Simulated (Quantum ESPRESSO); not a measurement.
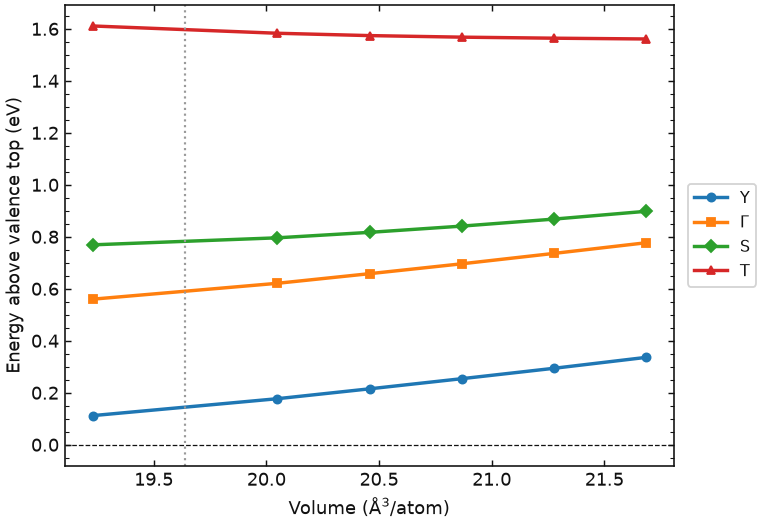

Lowest conduction level at each named k point, counted from the valence-band top at Y. In reduced coordinates of the cell that was run, Y is (−0.5, 0.5, 0), S is (0, 0.5, 0) and T is (−0.5, 0.5, 0.5). One run is left out (dotted line).

System: P, space group Cmce (No. 64), 4 atoms in the primitive cell. The cell is scaled at fixed shape and fractional positions. At 20.46 Å³/atom, a = 5.71 Å, b = 5.71 Å, c = 4.54 Å, α = 90.00°, β = 90.00°, γ = 146.44°. Method: r2SCAN, SG15 PBE 1.2, no spin polarisation, no spin-orbit coupling, 6×6×4 k mesh, 599 eV cutoff, Fermi-Dirac smearing of 0.05 eV (Quantum ESPRESSO).

```
       volume  Y (eV)  Γ (eV)  S (eV)  T (eV)
19.23 Å³/atom    0.11    0.56    0.77    1.61
20.05 Å³/atom    0.18    0.62    0.80    1.58
20.46 Å³/atom    0.21    0.66    0.82    1.57
20.87 Å³/atom    0.25    0.70    0.84    1.57
21.28 Å³/atom    0.29    0.74    0.87    1.56
21.69 Å³/atom    0.34    0.78    0.90    1.56
```

Question: What does the missing run, at 19.64 Å³/atom, give?

Answer: Fits through the other points against the logarithm of the volume give 0.14 eV at Y, 0.59 eV at Γ, 0.78 eV at S and 1.60 eV at T (straight lines). The run itself gives 0.14, 0.59, 0.78 and 1.59 eV, within 0.01 eV of the estimates.

The potentials were made for another functional. LDA, GGA and most meta-GGA functionals understate gaps.

Run times: 7 timed runs behind this (r2SCAN single point; inputs of 4 atoms) needed 50 to 52 s of wall time each (median 51 s), on 4 MPI ranks of Arm Neoverse V2. Launch command: `OMP_NUM_THREADS=1 mpirun -n 4 pw.x -nk 2 -in pw.in > pw.out`. The hosts were shared with other jobs, which can slow a run. Quantum ESPRESSO was version 7.5.
